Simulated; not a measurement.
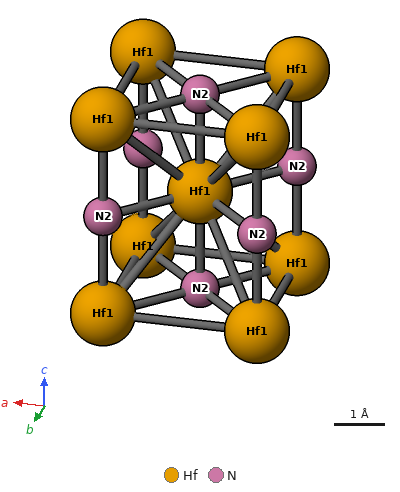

The input geometry (ball-and-stick view of the cell 2 times as large as that of the calculation, set on its symmetry axes, seen at an oblique angle; atoms are numbered from 1 in the order of the input). An atom can appear more than once, as a periodic image. Near neighbours in the periodic cell (some may lie outside the picture): Hf has 12 Hf at 3.17 to 3.24 Å and 6 N at 2.20 to 2.29 Å; N has 6 Hf at 2.20 to 2.29 Å.

## Single-point calculation, with input and output: HfN

- system: HfN (I4/mmm, 2 atoms in the cell)
- method: DFT PBEsol, scalar-relativistic, plane waves, PAW, no spin polarisation

The structure derives from an entry of the Crystallography Open Database. It belongs to a series of runs on one base structure; here: ratio of the length along z to the lengths across it x 0.96, volume and fractional coordinates fixed. Figures and captions count atoms from 1; the log counts them from 0 in places.

### Log
```
Engine: dft, aarch64-unknown-linux-gnu
Pseudopotentials: kind: paw
Pseudopotential: Hf, paw, valence charge 26, recommended cutoff 420 eV (normal), Hf.paw
Pseudopotential: N, paw, valence charge 5, recommended cutoff 420 eV (normal), N.paw
Functional definition: PBEsol
  exchange = pbesol_x
  correlation = pbesol_c
Crystal: 2 atoms, lattice volume = 23.056 Å³
Basis set: ecut = 420 eV, 443 PW (Γ), exchange–correlation on 48×48×48 points (8 copies of the dense FFT grid, shifted against one another)
Bands: 20, of which v1, the nominal top of the filled ones, is band 16 counted from 1 (15 counted from 0)
Symmetry: 16 space group operations
Space group: I4/mmm (ITA 139), of the structure as read, at distance tolerance 2.8e-5 Å
k-points: 641 of 8000
Non-local potential: Hf, projectors of the file, l = 0: 3, l = 1: 2, l = 2: 2, l = 3: 3
Non-local potential: N, projectors of the file, l = 0: 2, l = 1: 2, l = 2: 1
PAW form: soft (Blöchl's): semilocal exchange-correlation on the pseudo side does not see the compensation charge
PAW frozen core: Hf, regenerated for the run's functional, and the local potential with it (the file was generated under x = pbe(κ = 0.804, μ = 0.2195149727645171), c = pbe(β = 0.06672455060314922))
PAW frozen core: N, regenerated for the run's functional, and the local potential with it (the file was generated under x = pbe(κ = 0.804, μ = 0.2195149727645171), c = pbe(β = 0.06672455060314922))
PAW one-centre angular grid: Hf, 590 points (default); XC on 64 Gauss nodes
PAW one-centre angular grid: N, 110 points (default); XC on 64 Gauss nodes
Initial density: superposition of atomic densities (neutral atoms: chi_scale 0, normalization atom), corrected by the library's trained network
Initial wavefunctions: pseudopotential atomic-orbital guess
Functional: x = pbesol(κ = 0.804, μ = 0.12345679012345678), c = pbesol(β = 0.046)
SCF iter   1: F=—  HF=-15980.212424 eV  |F-HF|=—  |Δ(HF+E_count)|=         —  Δρ=8.50e-3  dr2=1.47e-2  ethr=1.77e-3  ⟨swp⟩=4.8  Hψ=52169  notcnv=0
preconditioner: auto → Kerker (q_TF=auto, 2.866 Å⁻¹)  [metal: Δε(μ)=0.013 eV  Ē_g=18.947 eV  σ=0.150 eV  W_gap=0.05  n_scr=14 (ndim 8)  ℏωp=41.6 eV  f_vac=0.000  D(μ)=0.63/eV (n_scr^D=0)]
SCF iter   2: F=—  HF=-15980.208497 eV  |F-HF|=—  |Δ(HF+E_count)|=   3.93e-3  Δρ=2.36e-3  dr2=9.41e-4  ethr=4.74e-5  ⟨swp⟩=1.6  Hψ=18820  notcnv=0
SCF iter   3: F=—  HF=-15980.208294 eV  |F-HF|=—  |Δ(HF+E_count)|=   2.03e-4  Δρ=8.61e-4  dr2=1.10e-4  ethr=3.03e-6  ⟨swp⟩=2.0  Hψ=15165  notcnv=0
SCF iter   4: F=—  HF=-15980.208283 eV  |F-HF|=—  |Δ(HF+E_count)|=   1.10e-5  Δρ=3.14e-4  dr2=1.52e-5  ethr=3.55e-7  ⟨swp⟩=2.0  Hψ=22622  notcnv=0
SCF iter   5: F=—  HF=-15980.208259 eV  |F-HF|=—  |Δ(HF+E_count)|=   2.43e-5  Δρ=9.10e-5  dr2=1.25e-6  ethr=4.90e-8  ⟨swp⟩=2.2  Hψ=22774  notcnv=0
SCF iter   6: F=—  HF=-15980.208260 eV  |F-HF|=—  |Δ(HF+E_count)|=   1.43e-6  Δρ=2.27e-5  dr2=8.32e-8  ethr=3.23e-10  ⟨swp⟩=7.7  Hψ=94289  notcnv=0
SCF iter   7: F=-15980.208260 eV  HF=-15980.208260 eV  |F-HF|=1.11e-8  |Δ(HF+E_count)|=   9.44e-8  Δρ=5.14e-6  dr2=4.83e-9  ethr=2.69e-10  ⟨swp⟩=9.2  Hψ=86271  notcnv=0
SCF 1 converged in 7 iterations: F = -15980.208260 eV  dr2 = 4.83e-9
  greatest PAW one-centre occupation: 0.998 electrons in one spin orbital (limit 2), on the Hf atom at site 0 (counted from 0), in its partial waves of l = 3
```

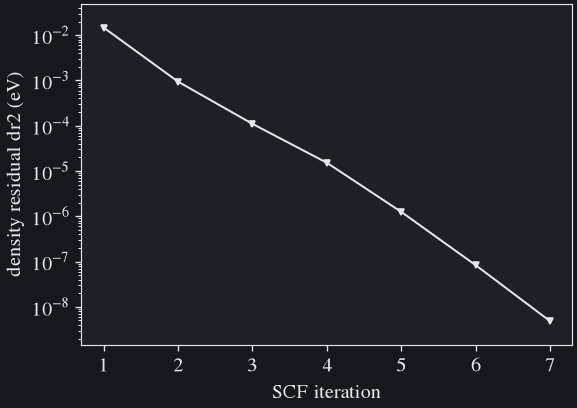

Convergence of the self-consistent field: density residual dr2 against the SCF iteration. The residual falls at every step.

```
SCF converged after 7 iterations
Free energy (F): -15980.208260 eV
Harris-Foulkes:  -15980.208260 eV  (|F-HF|=1.11e-8)
Internal energy: -15980.201213 eV  (E = F + TS)
E sigma→0 (E₀):  -15980.204737 eV
Entropy (-TS):   -0.007047 eV (-3.523 meV/atom)
Fermi energy:    23.718041 eV
--- Per-component energies (eV) ---
  E_band       = 178.306233
  E_kinetic    = 556.763786
  E_local      = -4727.946018  (includes V_loc(G=0)·N_el)
  E_nonlocal   = -1192.669812
  E_hartree    = 2242.637636
  E_xc         = -358.826461
  E_vxc        = -344.281087  (∫ρ·V_xc dr)
  E_paw        = -6929.546753  (= ΣΔE_a)
  E_vpaw       = 1401.166621  (= ΣTr[D̂ρ^β])
  E_aug_tail   = 0.000092  (compensation charges beyond the density's cutoff)
  E_ewald      = -5571.892874
  E_core_change = 1.279190  (= ΣΔE_core)
  E_smearing   = -0.007047  (= −TS)
  E_closure    = 0.000000  (closes the sum)
  Σ components = -15980.208260   (vs F -15980.208260, Δ=0.00e0)
--- Forces (eV/Å), atoms counted from 1 ---
  atom   1  Hf    -0.00000000    -0.00000000     0.00000000
  atom   2  N      0.00000000     0.00000000     0.00000000
  max |Σ_I F_I| component: 1.26e-29 eV/Å
--- Stress (GPa, compression-positive) ---
       -9.057420       0.000000       0.000000
        0.000000      -9.057420       0.000000
        0.000000       0.000000      12.299279
  P = ⅓ Tr σ = -1.9385 GPa (-19.385 kbar)
--- Band table (eV; the first three rows and the last of 641) ---
  k-point 0: bands = ["-38.9538", "-7.3730", "-7.3730", "-7.3444", "6.2427", "11.0902", "11.0902", "11.1091", "11.1321", "11.2312", "11.2312", "11.2347", "20.7330", "20.7330", "20.9540", "23.1688", "23.1688", "23.6241", "24.9036", "25.3218"]
  k-point 1: bands = ["-38.9522", "-7.3938", "-7.3759", "-7.3515", "6.3006", "11.0912", "11.0923", "11.1107", "11.1334", "11.2295", "11.2303", "11.2337", "20.4778", "20.5656", "20.7640", "23.2705", "23.2707", "23.6908", "25.1113", "25.5186"]
  k-point 2: bands = ["-38.9479", "-7.4662", "-7.3843", "-7.3590", "6.4695", "11.0943", "11.0986", "11.1158", "11.1372", "11.2248", "11.2254", "11.2331", "19.8333", "20.1556", "20.3310", "23.4835", "23.5372", "23.8586", "25.6650", "26.0519"]
  k-point 640: bands = ["-38.8643", "-8.1574", "-7.7252", "-7.7252", "7.3540", "11.1323", "11.1323", "11.1547", "11.1926", "11.2043", "11.2043", "11.2149", "18.5913", "19.7680", "19.9568", "19.9568", "27.7953", "29.2199", "29.2199", "29.2488"]
```

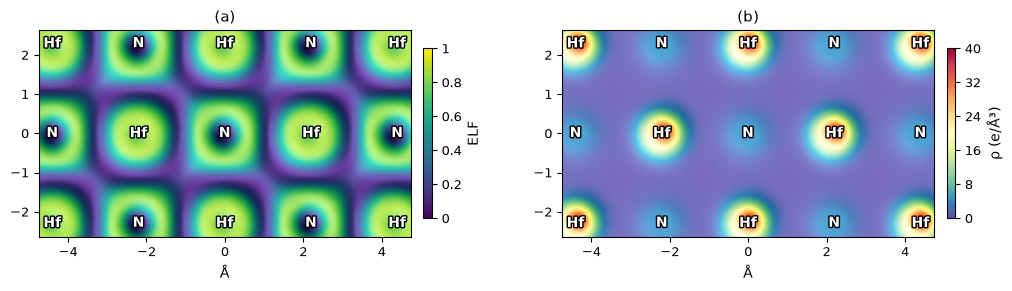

(a) electron localisation function; (b) valence charge density (pseudo) on the (110) plane of the conventional cell. The section cuts through Hf and N sites. Hf–N (2.20 Å): the density is about 0.6 e/Å³ at the midpoint; the ELF peaks at about 0.80 in the valence shell of N, 0.6 Å from its nucleus, and drops to about 0.15 between the two atoms (a polar contact without a shared pair, in a metal). Hf–Hf (3.17 Å): ρ is about 0.2 e/Å³ halfway; the ELF is about 0.15 at the midpoint; no shared electron pair. Hf–N (2.29 Å): ρ is about 0.48 e/Å³ halfway; the ELF is about 0.15 at the midpoint (a polar contact without a shared pair, in a metal). Away from the nuclei the density in this plane falls to 0.19 e/Å³ at its lowest. The strong features right at Hf lie inside the PAW spheres (semicore, d or f shells) and say nothing about bonding. In a PAW calculation such maps are meaningful between the atoms, not at the nuclei.

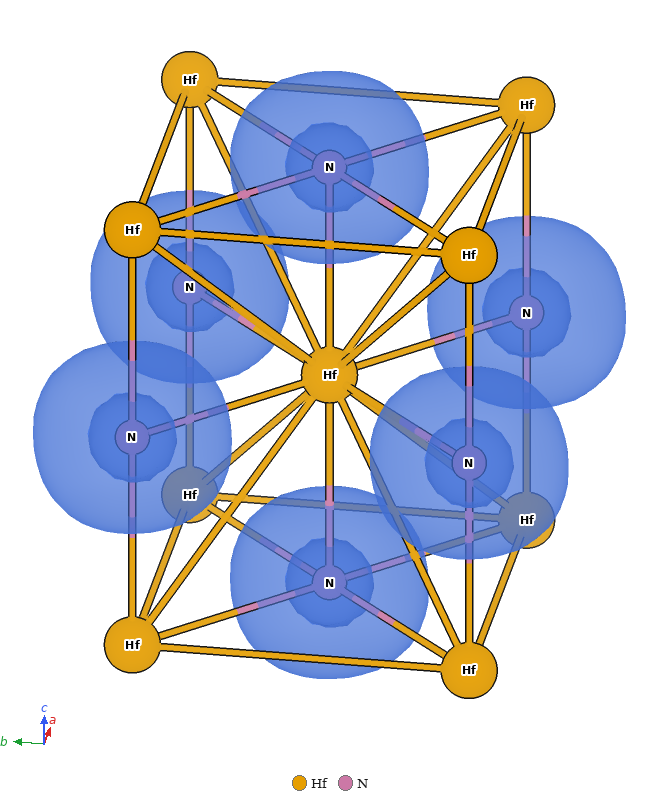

Isosurface of the ELF at 0.65 (blue), seen at an oblique angle. Core shells and regions of very low density are left out. Sticks mark near contacts. The outline is the cell set on symmetry axes. Values along some short contacts: Hf–N (2.20 Å): the ELF peaks at about 0.80 in the valence shell of N, 0.6 Å from its nucleus, and drops to about 0.15 between the two atoms (a polar contact without a shared pair, in a metal). Hf–Hf (3.17 Å): the ELF is about 0.15 at the midpoint (no shared electron pair).

This output came from the following input.

### Input file
```yaml
crystal:
  lattice:
    - [0.0, 2.2899490513, 2.1983510893]
    - [2.2899490513, 0.0, 2.1983510893]
    - [2.2899490513, 2.2899490513, 0.0]
  atoms:
    - { symbol: Hf, position: [0.0, 0.0, 0.0] }
    - { symbol: "N", position: [0.5, 0.5, 0.5] }
basis:
  ecutwfc: 420
kpoints:
  mp_grid: { grid: [20, 20, 20] }
hamiltonian:
  xc: pbesol
scf:
  occupations: { method: gaussian, width: 0.15 }
output:
  forces: true
  stress: true
  eigenvalues: true
  write_density: true
  write_potential: true
  elf: true
  volumetric_format: npy
```

Launch command:
```bash
dft run input.yaml --threads 1 --pin off --max-ram 2560MiB --backend cpu --events-out ev --progress --plain --runs-dir out
```

### Summary

| quantity | value |
| --- | --- |
| outcome | converged |
| space group (tolerance 0.01 Å) | I4/mmm (139) |
| electrons treated | 31 |
| free energy | −15980.2083 eV |
| Fermi energy | 23.718 eV |
| gap on the k-point mesh | none (metallic) |
| pressure | −1.94 GPa |
| largest force (length of the vector) | under 0.001 eV/Å |
| hardware | 1 thread of Arm Neoverse V1, 24 GiB of memory available, shared host |
| wall time | 23 s |
| peak memory | 0.5 GiB |

Spin–orbit coupling is left out, which matters for Hf. The cell holds an odd number of electrons but the run has no spin polarisation.
